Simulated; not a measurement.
Crystal: HfSeS, coordinates from a relaxation at a target pressure of 30 GPa with DFT PBE, scalar-relativistic, plane waves, PAW.

```cif
data_structure
_symmetry_space_group_name_H-M 'P 1'
_symmetry_Int_Tables_number 1
_cell_length_a 3.3312
_cell_length_b 3.3312
_cell_length_c 5.2998
_cell_angle_alpha 90.000
_cell_angle_beta 90.000
_cell_angle_gamma 120.000
_cell_volume 50.93
loop_
_atom_site_label
_atom_site_type_symbol
_atom_site_fract_x
_atom_site_fract_y
_atom_site_fract_z
_atom_site_occupancy
Hf1 Hf 0.66667 0.33333 0.98832 1
Se1 Se 0.00000 0.00000 0.30563 1
S1 S 0.33333 0.66667 0.70605 1
```

What does its first Brillouin zone look like, and which path through it is standard?

Answer. It has a primitive hexagonal lattice (hP; extended symbol hP2). The zone is a hexagonal prism in its combinatorial type: 8 faces (6 with 4 edges, 2 with 6 edges), 18 edges, 12 vertices. Path: Γ–M–K–Γ–A–L–H–A | L–M | H–K.

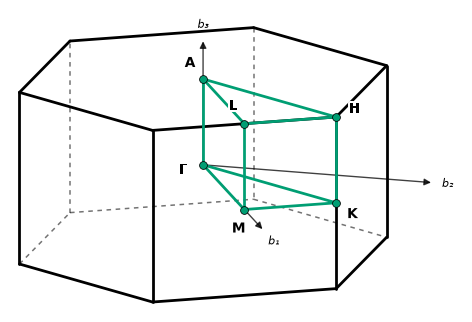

Labels and path follow the convention of Hinuma et al. (2017), as computed by seekpath; the arrows show the directions of the reciprocal primitive vectors b₁, b₂, b₃, in which coordinates are given; lengths include the factor 2π.

```json
{"point": "Γ", "k₁": "0", "k₂": "0", "k₃": "0", "length of k (1/Å)": "0.000"}
{"point": "A", "k₁": "0", "k₂": "0", "k₃": "1/2", "length of k (1/Å)": "0.593"}
{"point": "K", "k₁": "1/3", "k₂": "1/3", "k₃": "0", "length of k (1/Å)": "1.257"}
{"point": "H", "k₁": "1/3", "k₂": "1/3", "k₃": "1/2", "length of k (1/Å)": "1.390"}
{"point": "M", "k₁": "1/2", "k₂": "0", "k₃": "0", "length of k (1/Å)": "1.089"}
{"point": "L", "k₁": "1/2", "k₂": "0", "k₃": "1/2", "length of k (1/Å)": "1.240"}
```

Run time: the run behind this (3 atoms in its input) took 2 min on one thread (processor not recorded). Command: `dft run input.yaml --threads 1 --pin off --max-ram 1331MiB --backend cpu --events-out ev --progress --plain --runs-dir out`. The program was a development build.
